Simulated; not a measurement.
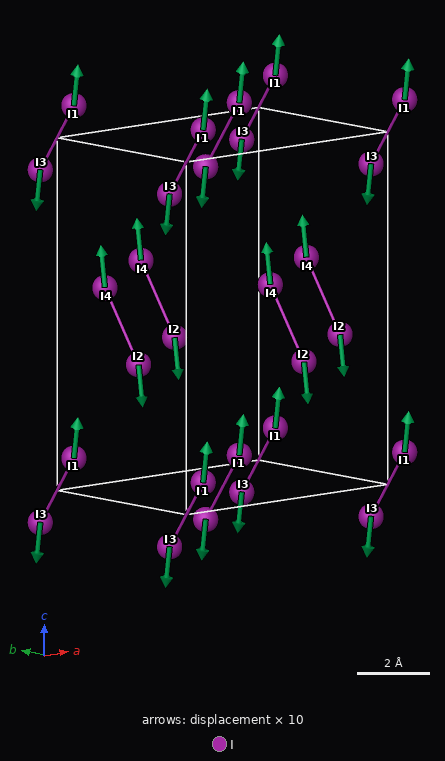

A symmetric starting cell of I (made from another compound by putting I in place of Cl). The green arrows show how the atoms are displaced (without the part that the change of the cell carries along), magnified 10 times. Besides, the cell is strained by +4.0 % along a, +3.8 % along c, −5.1 % along b (volume +2.4 %). The picture is a ball-and-stick view of the conventional cell (2 times the calculation's cell), seen from a free direction. Lengths and directions refer to the drawn axes.

All numbers below come from DFT PBEsol, scalar-relativistic, plane waves, PAW. Settings: plane-wave cutoff 420 eV; k-point mesh 6 × 6 × 4; occupations gaussian; smearing width 0.02 eV; no spin polarisation.

> Describe the displacements and the computed response.

Atoms are displaced by 0.13 Å relative to the cell: I3 0.13 Å along [0 1 −3]. No relaxation follows. The starting cell wasn't computed here and needn't be at equilibrium, so the pressure needn't be due to the change alone. Among the bonded contacts that change: I–I 2.461 → 2.716 Å. The space group stays Cmce (No. 64). The pressure is −1.3 GPa (not all of it need come from the change, since the unchanged cell can be under pressure at this level too). The principal stresses (compression positive) are −0.4 GPa along a, −1.5 GPa along b, −2.0 GPa along c. The largest forces, 0.18 eV/Å, act on I1, I2, I3 and I4; on I2 it points along −c. The forces point along the displacements, not back (cosine 0.98).

Timing: the PBEsol single point behind this (4 atoms in its input) needed 27 s (wall time) on one thread (processor not recorded). Command: `dft run input.yaml --threads 1 --pin off --max-ram 1331MiB --backend cpu --events-out ev --progress --plain --runs-dir out`. The program was a development build.
